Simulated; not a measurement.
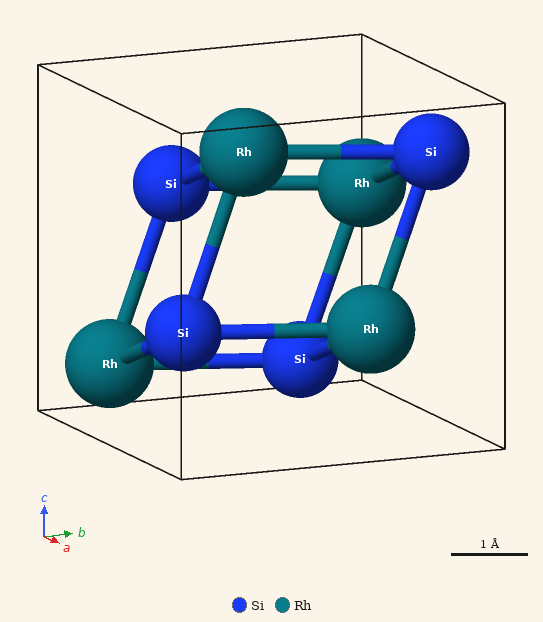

Fig. 1: The structure (ball-and-stick view of the cell of the calculation, seen slightly off an axis). Near neighbours in the crystal (not all of them lie inside the picture): Si has 7 Rh at 2.48 to 2.53 Å; Rh has 7 Si at 2.48 to 2.53 Å.

# Single-point calculation of RhSi

RhSi (P2₁3, 8 atoms in the cell), computed with DFT PBEsol, scalar-relativistic, plane waves, PAW, no spin polarisation.

The structure derives from a Materials Project entry.

## What the program printed
```
Engine: dft, x86_64-unknown-linux-gnu
Pseudopotentials: kind: paw
Pseudopotential: Si, paw, valence charge 4, recommended cutoff 420 eV (normal), Si.paw
Pseudopotential: Rh, paw, valence charge 17, recommended cutoff 420 eV (normal), Rh.paw
Functional definition: PBEsol
  exchange = pbesol_x
  correlation = pbesol_c
Crystal: 8 atoms, lattice volume = 102.903 Å³
Basis set: ecut = 420 eV, 2007 PW (Γ), exchange–correlation on 64×64×64 points (8 copies of the dense FFT grid, shifted against one another)
Bands: 51, of which v1, the nominal top of the filled ones, is band 42 counted from 1 (41 counted from 0)
Symmetry: 12 space group operations
Space group: P213 (ITA 198), of the structure as read, at distance tolerance 4.7e-5 Å
k-points: 11 of 64 (time reversal used)
Non-local potential: Si, projectors of the file, l = 0: 2, l = 1: 2, l = 2: 2
Non-local potential: Rh, projectors of the file, l = 0: 3, l = 1: 2, l = 2: 2, l = 3: 1
PAW form: soft (Blöchl's): semilocal exchange-correlation on the pseudo side does not see the compensation charge
PAW frozen core: Si, regenerated for the run's functional, and the local potential with it (the file was generated under x = pbe(κ = 0.804, μ = 0.2195149727645171), c = pbe(β = 0.06672455060314922))
PAW frozen core: Rh, regenerated for the run's functional, and the local potential with it (the file was generated under x = pbe(κ = 0.804, μ = 0.2195149727645171), c = pbe(β = 0.06672455060314922))
PAW one-centre angular grid: Si, 110 points (default); XC on 64 Gauss nodes
PAW one-centre angular grid: Rh, 590 points (default); XC on 64 Gauss nodes
Initial density: superposition of atomic densities (neutral atoms: chi_scale 0, normalization atom), corrected by the library's trained network
Initial wavefunctions: pseudopotential atomic-orbital guess
Functional: x = pbesol(κ = 0.804, μ = 0.12345679012345678), c = pbesol(β = 0.046)
SCF iter   1: F=—  HF=-27848.059157 eV  |F-HF|=—  |Δ(HF+E_count)|=         —  Δρ=8.70e-3  dr2=4.03e-2  ethr=1.77e-3  ⟨swp⟩=6.9  Hψ=2181  notcnv=0  defer=1
preconditioner: auto → Kerker (q_TF=auto, 2.638 Å⁻¹)  [metal: Δε(μ)=0.073 eV  Ē_g=7.575 eV  σ=0.100 eV  W_gap=0.38  n_scr=26 (ndim 8)  ℏωp=26.4 eV  f_vac=0.000  D(μ)=1.28/eV (n_scr^D=6)]
SCF iter   2: F=—  HF=-27848.052967 eV  |F-HF|=—  |Δ(HF+E_count)|=   6.19e-3  Δρ=4.29e-3  dr2=8.36e-3  ethr=4.79e-5  ⟨swp⟩=2.3  Hψ=939  notcnv=0  defer=1
SCF iter   3: F=—  HF=-27848.051712 eV  |F-HF|=—  |Δ(HF+E_count)|=   1.25e-3  Δρ=7.60e-4  dr2=4.33e-4  ethr=9.95e-6  ⟨swp⟩=2.1  Hψ=775  notcnv=0  defer=1
SCF iter   4: F=—  HF=-27848.051650 eV  |F-HF|=—  |Δ(HF+E_count)|=   6.23e-5  Δρ=2.08e-4  dr2=3.92e-5  ethr=5.15e-7  ⟨swp⟩=2.1  Hψ=819  notcnv=0  defer=1
SCF iter   5: F=—  HF=-27848.051670 eV  |F-HF|=—  |Δ(HF+E_count)|=   1.96e-5  Δρ=3.04e-5  dr2=1.13e-6  ethr=4.67e-8  ⟨swp⟩=2.1  Hψ=788  notcnv=0  defer=1
SCF iter   6: F=-27848.051669 eV  HF=-27848.051669 eV  |F-HF|=2.00e-8  |Δ(HF+E_count)|=   4.18e-7  Δρ=6.49e-6  dr2=4.53e-8  ethr=1.19e-10  ⟨swp⟩=9.5  Hψ=2285  notcnv=0
SCF 1 converged in 6 iterations: F = -27848.051669 eV  dr2 = 4.53e-8
  greatest PAW one-centre occupation: 1.000 electrons in one spin orbital (limit 2), on the Rh atom at site 7 (counted from 0), in its partial waves of l = 0
SCF converged after 6 iterations
Free energy (F): -27848.051669 eV
Harris-Foulkes:  -27848.051669 eV  (|F-HF|=2.00e-8)
Internal energy: -27848.045068 eV  (E = F + TS)
E sigma→0 (E₀):  -27848.048368 eV
Entropy (-TS):   -0.006602 eV (-0.825 meV/atom)
Fermi energy:    18.274347 eV
--- Per-component energies (eV) ---
  E_band       = -448.472632
  E_kinetic    = 2485.183961
  E_local      = -8407.692837  (includes V_loc(G=0)·N_el)
  E_nonlocal   = 1523.321498
  E_hartree    = 3183.939162
  E_xc         = -1113.628817
  E_vxc        = -1315.962962  (∫ρ·V_xc dr)
  E_paw        = -16093.590971  (= ΣΔE_a)
  E_vpaw       = -1101.197105  (= ΣTr[D̂ρ^β])
  E_aug_tail   = 0.003235  (compensation charges beyond the density's cutoff)
  E_ewald      = -9426.811340
  E_core_change = 1.231041  (= ΣΔE_core)
  E_smearing   = -0.006602  (= −TS)
  E_closure    = -0.000000  (closes the sum)
  Σ components = -27848.051669   (vs F -27848.051669, Δ=0.00e0)
--- Forces (eV/Å), atoms counted from 1 ---
  atom   1  Si    -0.00479190     0.00479190    -0.00479190
  atom   2  Si     0.00479190    -0.00479190    -0.00479190
  atom   3  Si    -0.00479190    -0.00479190     0.00479190
  atom   4  Si     0.00479190     0.00479190     0.00479190
  atom   5  Rh     0.02241837    -0.02241837     0.02241837
  atom   6  Rh    -0.02241837     0.02241837     0.02241837
  atom   7  Rh     0.02241837     0.02241837    -0.02241837
  atom   8  Rh    -0.02241837    -0.02241837    -0.02241837
  max |Σ_I F_I| component: 1.08e-16 eV/Å
--- Stress (GPa, compression-positive) ---
       -2.129429      -0.000000       0.000000
       -0.000000      -2.129429      -0.000000
       -0.000000       0.000000      -2.129429
  P = ⅓ Tr σ = -2.1294 GPa (-21.294 kbar)
--- Band table (eV; the first three rows and the last of 11) ---
  k-point 0: bands = ["-60.4592", "-60.4288", "-60.4288", "-60.4288", "-28.5104", "-28.5104", "-28.5104", "-28.4602", "-28.4602", "-28.4602", "-28.3852", "-28.3643", "-28.3643", "-28.3151", "-28.3151", "-28.3151", "5.3268", "9.4621", "9.4621", "9.4621", "12.4115", "12.4115", "12.4115", "13.0496", "13.0496", "13.0496", "13.7270", "14.0962", "14.0962", "14.3336", "14.3336", "14.3336", "15.3931", "15.3931", "15.3931", "16.7829", "16.7829", "16.8016", "16.8016", "16.8016", "18.2833", "18.2833", "18.2833", "20.5269", "20.5269", "20.5269", "21.6828", "21.6828", "22.6081", "22.6081", "22.6081"]
  k-point 1: bands = ["-60.4558", "-60.4368", "-60.4278", "-60.4253", "-28.5257", "-28.5165", "-28.4957", "-28.4758", "-28.4730", "-28.4143", "-28.3982", "-28.3604", "-28.3500", "-28.3243", "-28.3219", "-28.3162", "5.7658", "8.4127", "9.6242", "10.0678", "11.7065", "12.4013", "12.6338", "12.7519", "12.8411", "13.7591", "13.9152", "13.9740", "14.0536", "14.3357", "14.5105", "14.5250", "15.1415", "15.3467", "15.7189", "16.0632", "16.3752", "16.5913", "16.9664", "17.1106", "17.9213", "17.9353", "19.3418", "19.9497", "20.2229", "20.7874", "21.0239", "21.7818", "22.4899", "22.5775", "22.9521"]
  k-point 2: bands = ["-60.4471", "-60.4471", "-60.4257", "-60.4257", "-28.5253", "-28.5253", "-28.4971", "-28.4971", "-28.4325", "-28.4325", "-28.3722", "-28.3722", "-28.3311", "-28.3311", "-28.3284", "-28.3284", "6.9531", "6.9531", "9.9975", "9.9975", "11.7896", "11.7896", "12.8783", "12.8783", "13.3261", "13.3261", "13.7821", "13.7821", "14.3279", "14.3279", "14.7374", "14.7374", "15.3686", "15.3686", "15.5069", "15.5069", "16.3749", "16.3749", "17.1173", "17.1173", "17.5163", "17.5163", "19.7203", "19.7203", "20.0185", "20.0185", "22.0477", "22.0477", "22.7069", "22.7069", "23.3327"]
  k-point 10: bands = ["-60.4364", "-60.4364", "-60.4364", "-60.4364", "-28.5189", "-28.5189", "-28.5189", "-28.5189", "-28.4066", "-28.4066", "-28.4066", "-28.4066", "-28.3188", "-28.3188", "-28.3188", "-28.3188", "8.9064", "8.9064", "8.9064", "8.9064", "11.5334", "11.5334", "11.5334", "11.5334", "13.5686", "13.5686", "13.5686", "13.5686", "13.9478", "13.9478", "13.9478", "13.9478", "15.9824", "15.9824", "15.9824", "15.9824", "16.2370", "16.2370", "16.2370", "16.2370", "17.7613", "17.7613", "17.7613", "17.7613", "22.4211", "22.4211", "22.4211", "22.4211", "23.7467", "23.7467", "23.7468"]
```

This output came from the following input.

## Input file
```yaml
crystal:
  lattice:
    - [4.68607869, 0.0, 0.0]
    - [0.0, 4.68607869, 0.0]
    - [0.0, 0.0, 4.68607869]
  atoms:
    - { symbol: Si, position: [0.15809888, 0.34190112, 0.65809888] }
    - { symbol: Si, position: [0.34190112, 0.65809888, 0.15809888] }
    - { symbol: Si, position: [0.65809888, 0.15809888, 0.34190112] }
    - { symbol: Si, position: [0.84190112, 0.84190112, 0.84190112] }
    - { symbol: Rh, position: [0.84670727, 0.65329273, 0.34670727] }
    - { symbol: Rh, position: [0.65329273, 0.34670727, 0.84670727] }
    - { symbol: Rh, position: [0.34670727, 0.84670727, 0.65329273] }
    - { symbol: Rh, position: [0.15329273, 0.15329273, 0.15329273] }
basis:
  ecutwfc: 420
kpoints:
  mp_grid: { grid: [4, 4, 4] }
hamiltonian:
  xc: pbesol
scf:
  occupations: { method: gaussian, width: 0.1 }
output:
  forces: true
  stress: true
  eigenvalues: true
```

Launch command:
```bash
dft run input.yaml --threads 8 --pin off --max-ram 20480MiB --backend cpu --events-out ev --progress --plain --runs-dir out
```

## Summary

```csv
quantity,value
outcome,converged
space group (tolerance 0.01 Å),P2₁3 (198)
electrons treated,84
free energy,−27848.0517 eV
Fermi energy,18.274 eV
gap on the k-point mesh,none (metallic)
pressure,−2.13 GPa
largest force (length of the vector),0.039 eV/Å
hardware,"8 threads of Intel Xeon @ 2.70GHz, 189 GiB of memory available, shared host"
wall time,1.6 s (CPU time 7.6 s)
peak memory,0.49 GiB
```
